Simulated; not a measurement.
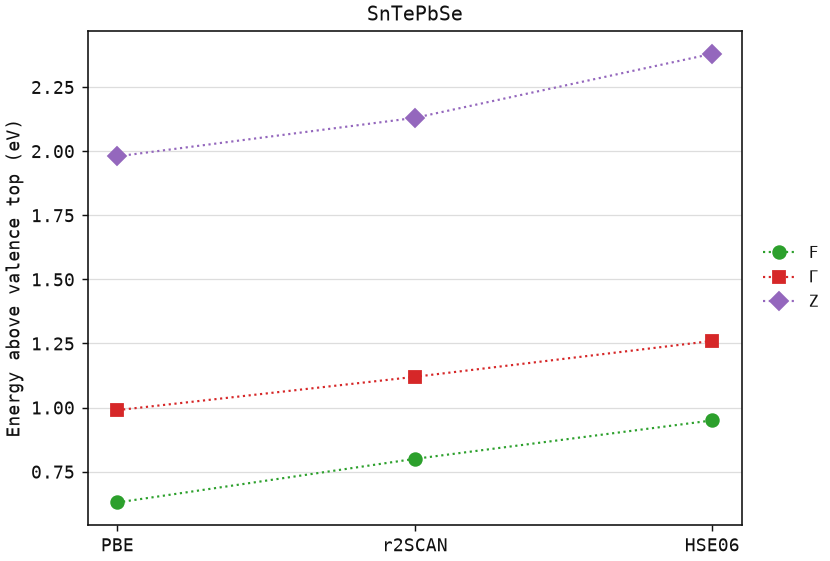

Lowest conduction level at each named k point, counted from the valence-band top at F, by several methods on one cell of SnTePbSe, space group R3m (No. 160), 4 atoms in the primitive cell, relaxed with r2SCAN+rVV10, then under +3.42 % hydrostatic strain; a = 4.562 Å, c = 22.323 Å (hexagonal axes). All runs are without spin-orbit coupling and carry no moments. The names follow the standardised cell of this lattice; in reduced coordinates of the cell that was run, F is (−0.5, 0, −0.5) and Z is (−0.5, −0.5, −0.5).

Q: Does HSE06 shift these levels rigidly from PBE?

A: The shifts are +0.32 eV at F, +0.27 eV at Γ and +0.40 eV at Z, and at points that aren't plotted +0.47 eV (L): over the named points that both runs hold, a spread of 0.20 eV on a mean of 0.37 eV, so one shift doesn't describe them.

Q: How do the methods rank at F?

A: From low to high: PBE 0.63, r2SCAN 0.80, HSE06 0.95 eV.

Q: Do the methods agree on which of these conduction levels is lowest?

A: Yes: all put it at F.

| method | program | F (eV) | Γ (eV) | Z (eV) |
| --- | --- | --- | --- | --- |
| PBE | unnamed code | 0.63 | 0.99 | 1.98 |
| r2SCAN | unnamed code | 0.80 | 1.12 | 2.13 |
| HSE06 | unnamed code | 0.95 | 1.26 | 2.38 |

Settings. PBE: built-in PAW set, 8×8×8 k mesh, 420 eV cutoff, Fermi-Dirac smearing of 0.02 eV. r2SCAN: built-in PAW set, 8×8×8 k mesh, 500 eV cutoff, fixed occupations. HSE06: built-in PAW set, 6×6×6 k mesh, 420 eV cutoff, fixed occupations.

Spin-orbit coupling is left out, which matters for Pb, Te, Sn and Se. The cell comes from a database of computed structures, and whether it is the stable form of this composition wasn't checked. r2SCAN and HSE06: the PAW data sets were made with another functional. The names follow the standardised cell of this lattice; in reduced coordinates of the cell that was run, L is (0, 0, −0.5).

Wall-clock times with 4 atoms in the input: PBE single point, 8.5 s; r2SCAN single point, 16 s; HSE06 single point, 6 min. They ran on 4 threads of Arm Neoverse V2. Launch command: `dft run input.yaml --threads 4 --pin off --max-ram 4608MiB --backend cpu --events-out ev --progress --plain --runs-dir out`. Each time covers all that its run computed. The hosts were shared with other jobs. The program was a development build.
